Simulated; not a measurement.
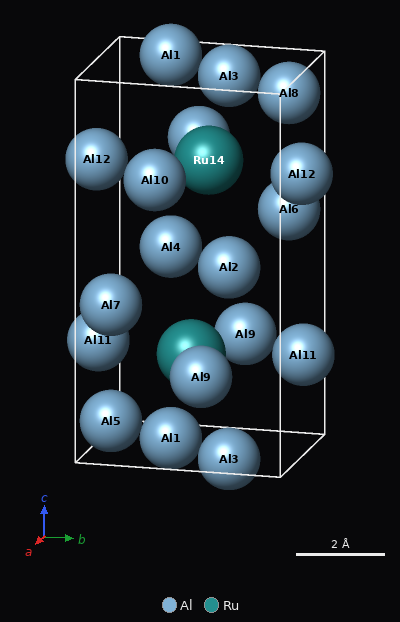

Figure 1. The structure as given in the input (spheres-only view of the cell of the calculation, seen slightly off an axis; atoms are numbered from 1 in the order of the input). An atom can appear more than once, as a periodic image.

**What a change does: single-point calculation on Al$_{6}$Ru**

System: Al$_{6}$Ru (Cmcm, 14 atoms in the cell).
Method of run 1: DFT PBEsol, scalar-relativistic, plane waves, PAW, no spin polarisation.

The structure derives from a Materials Project entry. Text and figures count atoms from 1; the logs count them from 0 in places.

### Input file, run 1
```yaml
crystal:
  lattice:
    - [3.7297716873, -3.260128098, 0.0]
    - [3.7297716873, 3.260128098, 0.0]
    - [0.0, 0.0, 8.91300468]
  atoms:
    - { symbol: Al, position: [0.31901488, 0.31901488, 0.0] }
    - { symbol: Al, position: [0.68098512, 0.68098512, 0.5] }
    - { symbol: Al, position: [0.68098512, 0.68098512, 0.0] }
    - { symbol: Al, position: [0.31901488, 0.31901488, 0.5] }
    - { symbol: Al, position: [0.8571994, 0.1428006, 0.09841014] }
    - { symbol: Al, position: [0.1428006, 0.8571994, 0.59841014] }
    - { symbol: Al, position: [0.8571994, 0.1428006, 0.40158986] }
    - { symbol: Al, position: [0.1428006, 0.8571994, 0.90158986] }
    - { symbol: Al, position: [0.02104558, 0.617227, 0.25] }
    - { symbol: Al, position: [0.97895442, 0.382773, 0.75] }
    - { symbol: Al, position: [0.382773, 0.97895442, 0.25] }
    - { symbol: Al, position: [0.617227, 0.02104558, 0.75] }
    - { symbol: Ru, position: [0.53502658, 0.46497342, 0.25] }
    - { symbol: Ru, position: [0.46497342, 0.53502658, 0.75] }
basis:
  ecutwfc: 420
kpoints:
  mp_grid: { grid: [4, 4, 2] }
hamiltonian:
  xc: pbesol
scf:
  occupations: { method: gaussian, width: 0.1 }
output:
  forces: true
  stress: true
  eigenvalues: true
```

Command:
```bash
dft run input.yaml --threads 4 --pin off --max-ram 10240MiB --backend cpu --events-out ev --progress --plain --runs-dir out
```

Hardware: 4 threads of Intel Xeon (Granite Rapids), 32 GiB of memory available, shared host.

### Output, shortened to warnings, some set-up lines, iterations and results (run 1)
```
Basis set: ecut = 420 eV, 4239 PW (Γ), exchange–correlation on 72×72×120 points (8 copies of the dense FFT grid, shifted against one another)
Symmetry: 8 space group operations
k-points: 14 of 32
Initial density: superposition of atomic densities (neutral atoms: chi_scale 0, normalization atom), corrected by the library's trained network
[...]
SCF iter   1: F=—  HF=-17932.070461 eV  |F-HF|=—  |Δ(HF+E_count)|=         —  Δρ=7.14e-3  dr2=1.69e-1  ethr=1.77e-3  ⟨swp⟩=6.6  Hψ=2944  notcnv=0  defer=2
SCF iter   2: F=—  HF=-17932.050048 eV  |F-HF|=—  |Δ(HF+E_count)|=   2.04e-2  Δρ=3.14e-3  dr2=3.66e-2  ethr=2.48e-4  ⟨swp⟩=1.0  Hψ=784  notcnv=0  defer=2
SCF iter   3: F=—  HF=-17932.044432 eV  |F-HF|=—  |Δ(HF+E_count)|=   5.62e-3  Δρ=5.43e-4  dr2=1.01e-3  ethr=5.38e-5  ⟨swp⟩=2.0  Hψ=742  notcnv=0  defer=2
SCF iter   4: F=—  HF=-17932.044140 eV  |F-HF|=—  |Δ(HF+E_count)|=   2.92e-4  Δρ=1.62e-4  dr2=1.06e-4  ethr=1.49e-6  ⟨swp⟩=2.1  Hψ=923  notcnv=0  defer=2
SCF iter   5: F=—  HF=-17932.044124 eV  |F-HF|=—  |Δ(HF+E_count)|=   1.59e-5  Δρ=2.94e-5  dr2=2.09e-6  ethr=1.55e-7  ⟨swp⟩=2.4  Hψ=976  notcnv=0  defer=2
SCF iter   6: F=—  HF=-17932.043927 eV  |F-HF|=—  |Δ(HF+E_count)|=   1.96e-4  Δρ=4.57e-6  dr2=4.25e-8  ethr=1.47e-10  ⟨swp⟩=9.1  Hψ=3563  notcnv=0
SCF iter   7: F=-17932.043927 eV  HF=-17932.043927 eV  |F-HF|=4.26e-10  |Δ(HF+E_count)|=   1.08e-8  Δρ=6.49e-7  dr2=9.32e-10  ethr=6.26e-11  ⟨swp⟩=2.0  Hψ=1819  notcnv=0
SCF 1 converged in 7 iterations: F = -17932.043927 eV  dr2 = 9.32e-10
SCF converged after 7 iterations
Free energy (F): -17932.043927 eV
Harris-Foulkes:  -17932.043927 eV  (|F-HF|=4.26e-10)
Internal energy: -17932.028319 eV  (E = F + TS)
E sigma→0 (E₀):  -17932.036123 eV
Entropy (-TS):   -0.015608 eV (-1.115 meV/atom)
Fermi energy:    10.152490 eV
--- Per-component energies (eV) ---
  E_band       = -327.346892
  E_kinetic    = 1320.054323
  E_local      = -5393.122530  (includes V_loc(G=0)·N_el)
  E_nonlocal   = 815.291959
  E_hartree    = 2128.876079
  E_xc         = -858.307095
  E_vxc        = -835.844686  (∫ρ·V_xc dr)
  E_paw        = -12258.251322  (= ΣΔE_a)
  E_vpaw       = -491.477091  (= ΣTr[D̂ρ^β])
  E_aug_tail   = -0.000412  (compensation charges beyond the density's cutoff)
  E_ewald      = -3687.305583
  E_core_change = 0.736260  (= ΣΔE_core)
  E_smearing   = -0.015608  (= −TS)
  E_closure    = -0.000000  (closes the sum)
  Σ components = -17932.043927   (vs F -17932.043927, Δ=0.00e0)
--- Forces (eV/Å), atoms counted from 1 ---
  atom   1  Al     0.05378630     0.00000000     0.00000000
  atom   2  Al    -0.05378630     0.00000000     0.00000000
  atom   3  Al    -0.05378630     0.00000000    -0.00000000
  atom   4  Al     0.05378630     0.00000000    -0.00000000
  atom   5  Al     0.00000000     0.00851186     0.06528955
  atom   6  Al    -0.00000000    -0.00851186     0.06528955
  atom   7  Al     0.00000000     0.00851186    -0.06528955
  atom   8  Al    -0.00000000    -0.00851186    -0.06528955
  atom   9  Al     0.07711993     0.02426077     0.00000000
  atom  10  Al    -0.07711993    -0.02426077    -0.00000000
  atom  11  Al    -0.07711993     0.02426077    -0.00000000
  atom  12  Al     0.07711993    -0.02426077     0.00000000
  atom  13  Ru     0.00000000    -0.03375875     0.00000000
  atom  14  Ru    -0.00000000     0.03375875    -0.00000000
  max |Σ_I F_I| component: 1.39e-17 eV/Å
--- Stress (GPa, compression-positive) ---
        0.697352       0.000000       0.000000
        0.000000       0.987878      -0.000000
        0.000000      -0.000000      -0.105495
  P = ⅓ Tr σ = 0.5266 GPa (5.266 kbar)
```

Run 2 used a changed input.

### The two runs side by side

```csv
quantity,run 1,run 2
outcome,converged,converged
free energy per atom (eV),−1280.8603,−1280.8564
"energy per atom, smearing taken to zero (eV)",−1280.8597,−1280.8557
gap on the mesh (eV),0.00,0.00
pressure (GPa),0.53,0.50
largest force (eV/Å),0.081,0.055
SCF iterations,7,7
irreducible k-points,14,63
plane waves at Γ,4239,4239
wall time (shared host),1.5 s,7.6 s
```

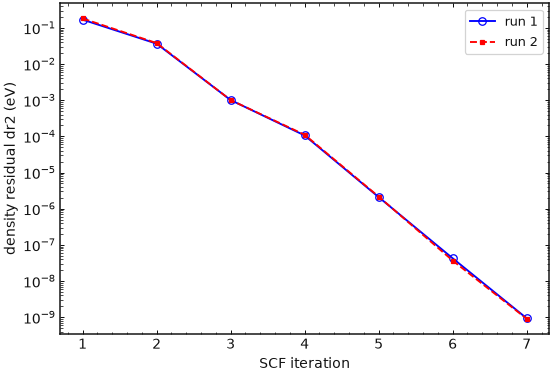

Figure 2. Convergence of the two runs: density residual dr2 against the SCF iteration. Run 1 takes 7 iterations in all, and run 2 takes 7.

What was changed in the input?

The change (lines with − go, lines with + come):
```diff
-  mp_grid: { grid: [4, 4, 2] }
+  mp_grid: { grid: [8, 8, 4] }
+  populations: true
```

The free energy of run 2 is 3.9 meV per atom higher, which measures how much it depends on this numerical setting. The largest force goes from 0.081 to 0.055 eV/Å. The number of SCF iterations is the same. The irreducible k-points go from 14 to 63.

### Output, shortened to warnings, some set-up lines, iterations and results (run 2)
```
Basis set: ecut = 420 eV, 4239 PW (Γ), exchange–correlation on 72×72×120 points (8 copies of the dense FFT grid, shifted against one another)
Symmetry: 8 space group operations
k-points: 63 of 256
Initial density: superposition of atomic densities (neutral atoms: chi_scale 0, normalization atom), corrected by the library's trained network
[...]
SCF iter   1: F=—  HF=-17932.017507 eV  |F-HF|=—  |Δ(HF+E_count)|=         —  Δρ=7.24e-3  dr2=1.82e-1  ethr=1.77e-3  ⟨swp⟩=7.2  Hψ=13389  notcnv=0  defer=4
SCF iter   2: F=—  HF=-17931.996033 eV  |F-HF|=—  |Δ(HF+E_count)|=   2.15e-2  Δρ=3.12e-3  dr2=3.80e-2  ethr=2.68e-4  ⟨swp⟩=1.0  Hψ=3528  notcnv=0  defer=5
SCF iter   3: F=—  HF=-17931.990521 eV  |F-HF|=—  |Δ(HF+E_count)|=   5.51e-3  Δρ=5.50e-4  dr2=1.01e-3  ethr=5.58e-5  ⟨swp⟩=2.0  Hψ=3352  notcnv=0  defer=5
SCF iter   4: F=—  HF=-17931.990241 eV  |F-HF|=—  |Δ(HF+E_count)|=   2.80e-4  Δρ=1.65e-4  dr2=1.11e-4  ethr=1.48e-6  ⟨swp⟩=2.1  Hψ=4148  notcnv=0  defer=5
SCF iter   5: F=—  HF=-17931.990224 eV  |F-HF|=—  |Δ(HF+E_count)|=   1.64e-5  Δρ=2.92e-5  dr2=2.16e-6  ethr=1.63e-7  ⟨swp⟩=2.4  Hψ=4475  notcnv=0  defer=5
SCF iter   6: F=—  HF=-17931.990023 eV  |F-HF|=—  |Δ(HF+E_count)|=   2.01e-4  Δρ=4.31e-6  dr2=3.68e-8  ethr=1.47e-10  ⟨swp⟩=9.2  Hψ=15898  notcnv=0
SCF iter   7: F=-17931.990023 eV  HF=-17931.990023 eV  |F-HF|=4.44e-10  |Δ(HF+E_count)|=   9.34e-9  Δρ=6.30e-7  dr2=9.03e-10  ethr=5.42e-11  ⟨swp⟩=2.0  Hψ=8219  notcnv=0
SCF 1 converged in 7 iterations: F = -17931.990023 eV  dr2 = 9.03e-10
SCF converged after 7 iterations
Free energy (F): -17931.990023 eV
Harris-Foulkes:  -17931.990023 eV  (|F-HF|=4.44e-10)
Internal energy: -17931.969508 eV  (E = F + TS)
E sigma→0 (E₀):  -17931.979766 eV
Entropy (-TS):   -0.020515 eV (-1.465 meV/atom)
Fermi energy:    10.295062 eV
--- Per-component energies (eV) ---
  E_band       = -327.509574
  E_kinetic    = 1319.978687
  E_local      = -5392.720315  (includes V_loc(G=0)·N_el)
  E_nonlocal   = 815.193133
  E_hartree    = 2128.634217
  E_xc         = -858.275881
  E_vxc        = -835.805653  (∫ρ·V_xc dr)
  E_paw        = -12258.209615  (= ΣΔE_a)
  E_vpaw       = -491.423426  (= ΣTr[D̂ρ^β])
  E_aug_tail   = -0.000412  (compensation charges beyond the density's cutoff)
  E_ewald      = -3687.305583
  E_core_change = 0.736260  (= ΣΔE_core)
  E_smearing   = -0.020515  (= −TS)
  E_closure    = 0.000000  (closes the sum)
  Σ components = -17931.990023   (vs F -17931.990023, Δ=0.00e0)
--- Forces (eV/Å), atoms counted from 1 ---
  atom   1  Al     0.05526176     0.00000000     0.00000000
  atom   2  Al    -0.05526176     0.00000000     0.00000000
  atom   3  Al    -0.05526176     0.00000000    -0.00000000
  atom   4  Al     0.05526176     0.00000000    -0.00000000
  atom   5  Al     0.00000000     0.02782558     0.00288178
  atom   6  Al    -0.00000000    -0.02782558     0.00288178
  atom   7  Al     0.00000000     0.02782558    -0.00288178
  atom   8  Al    -0.00000000    -0.02782558    -0.00288178
  atom   9  Al     0.04480621     0.00547676     0.00000000
  atom  10  Al    -0.04480621    -0.00547676    -0.00000000
  atom  11  Al    -0.04480621     0.00547676    -0.00000000
  atom  12  Al     0.04480621    -0.00547676     0.00000000
  atom  13  Ru     0.00000000    -0.02858966    -0.00000000
  atom  14  Ru    -0.00000000     0.02858966     0.00000000
  max |Σ_I F_I| component: 1.39e-17 eV/Å
--- Stress (GPa, compression-positive) ---
        0.099132       0.000000      -0.000000
        0.000000       0.638951      -0.000000
       -0.000000      -0.000000       0.755360
  P = ⅓ Tr σ = 0.4978 GPa (4.978 kbar)
--- Löwdin populations: 14 sites ---
  site symbol       q [e]
     0     Al      3.0073
     1     Al      3.0073
     2     Al      3.0073
     3     Al      3.0073
     4     Al      2.9187
     5     Al      2.9187
     6     Al      2.9187
     7     Al      2.9187
     8     Al      2.8578
     9     Al      2.8578
    10     Al      2.8578
    11     Al      2.8578
    12     Ru     16.1442
    13     Ru     16.1442
  spilling = 0.008481 (of n_electrons = 68.000000)
```
